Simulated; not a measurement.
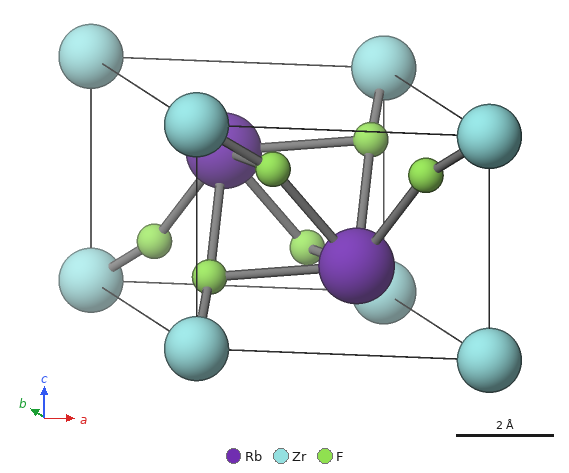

The figure gives a ball-and-stick picture of the atoms, viewed slightly off an axis. The conventional unit cell is drawn as a box.

Rb$_{2}$ZrF$_{6}$, space group P-3m1 (No. 164), a = 6.121 Å, b = 6.121 Å, c = 4.768 Å, α = 90.00°, β = 90.00°, γ = 120.00°. The cell started as a structure as deposited in the Crystallography Open Database. Earlier steps of the study may have refined or changed the cell and positions. It was run through an electronic-structure code as a DFT input.

This one geometry was computed with an electronic-structure code (DFT, plane waves, PAW) at five levels of theory: PBE with spin-orbit coupling, HSE06, r2SCAN, PBE0 and PBE. It was relaxed beforehand with r2SCAN.

**Which level gives the highest pressure at this volume, and what does that say about its equilibrium volume?**

Highest: PBE with spin-orbit coupling (2.7 GPa) and PBE (2.7 GPa), which points to the largest equilibrium volume. Lowest, with the smallest volume: HSE06 (0.5 GPa), r2SCAN (0.0 GPa) and PBE0 (0.5 GPa). Levels within 0.5 GPa of each other can't be told apart.

**How does the band gap change with the level of theory?**

PBE with spin-orbit coupling: a gap of 6.96 eV, indirect, though the smallest direct gap is only 10 meV larger; PBE: a gap of 6.98 eV, indirect; r2SCAN: a gap of 7.62 eV, indirect, though the smallest direct gap is only 10 meV larger; HSE06: a gap of 9.14 eV, indirect, though the smallest direct gap is only 5 meV larger; PBE0: a gap of 9.93 eV, indirect, though the smallest direct gap is only 4 meV larger.

**Collect the results in a table.**

| level | cutoff (eV) | k-mesh of the run's cell | gap (eV) | pressure (GPa) |
| --- | --- | --- | --- | --- |
| PBE with spin-orbit coupling | 420 | 6×6×6 | 6.96 | 2.7 |
| HSE06 | 420 | 6×6×4 | 9.14 | 0.5 |
| r2SCAN | 500 | 6×6×6 | 7.62 | 0.0 |
| PBE0 | 420 | 6×6×4 | 9.93 | 0.5 |
| PBE | 420 | 6×6×6 | 6.98 | 2.7 |

Gaps are taken on the k-mesh, the band path or extra points of each run.

Time and hardware: 5 timed runs behind this (inputs of 9 atoms) needed 4.2 s to 2.9 min of wall time each (median 10 s), on 2 threads of AMD EPYC 7R13 (Zen 3), plus one NVIDIA H100 GPU for 3 of the runs. For example: PBE band structure, 9.6 s on 2 threads; r2SCAN single point, 10 s on 2 threads; HSE06 single point, 69 s on one NVIDIA H100 GPU, with 2 threads; PBE0 single point, 2.9 min on one NVIDIA H100 GPU, with 2 threads. The times give a sense of scale, and aren't a controlled comparison. The hosts were shared with other jobs. The program was a development build.
